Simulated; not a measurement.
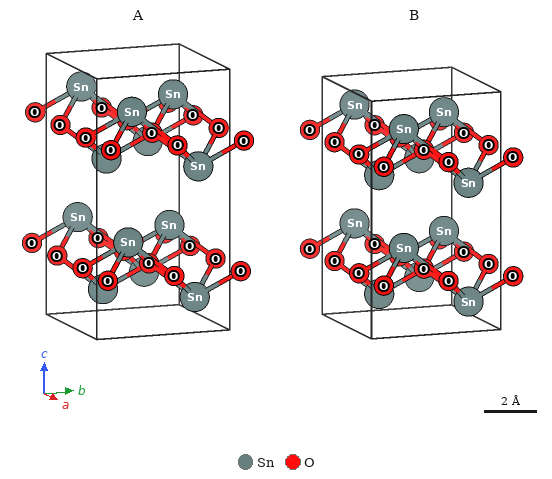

Two geometries of solid SnO (set up in Cmce), drawn at one scale. One is the start of a relaxation, the other its converged end. Style: ball-and-stick. Shown: the conventional cell (2 times the calculation's cell), slightly off an axis. Lengths and directions refer to the drawn axes.

Computed with DFT LDA, scalar-relativistic, plane waves, PAW. Settings: plane-wave cutoff 420 eV; k-point mesh 10 × 10 × 4; occupations gaussian; smearing width 0.02 eV; no spin polarisation; cell and atoms relaxed; force threshold 0.01 eV/Å; at most 60 steps.

Q: Which one is relaxed?

A: Structure B is the relaxed one. Case: relaxed functional: LDA. The largest moves relative to the cell, 0.11 Å, are those of Sn atoms. By element the largest moves are Sn 0.11 Å, O 0.06 Å. The drawn cell changes as follows: a 5.474 → 5.330 Å (−2.6 %), b 5.476 → 5.330 Å (−2.7 %), c 10.222 → 9.318 Å (−8.8 %); the volume changes by −13.6 %. Near-neighbour distances that change, for instance: O–Sn 2.264 → 2.204 Å. The space group (tolerance 0.01 Å) goes from Cmce (No. 64) to P4/nmm (No. 129). After 7 accepted moves (11 points after the start) the energy has fallen by 0.347 eV per cell of the calculation. Largest force component: 0.68 eV/Å at the start, 0.0003 eV/Å at the end. The pressure goes from −6.54 to 0.00 GPa. The line search rejected the trial step at point 2 of the run, counted from 0. At 3 points the geometry stayed and the basis and grid were re-selected for the new cell (energy shift of 38.6 meV per cell of the calculation at most each time).

Limits of the set-up: without a dispersion correction the spacing of layers or molecules that only dispersion holds together is unreliable.

Timing: the LDA cell relaxation behind this (8 atoms in its input) took 7.8 min (wall time) on 2 threads of Intel Xeon at 2.5 GHz (Skylake/Cascade Lake), with a peak memory of 0.78 GiB. The command was `dft run input.yaml --threads 2 --pin off --max-ram 5120MiB --backend cpu --events-out ev --progress --plain --runs-dir out`. The host was shared with other jobs. The program was a development build.
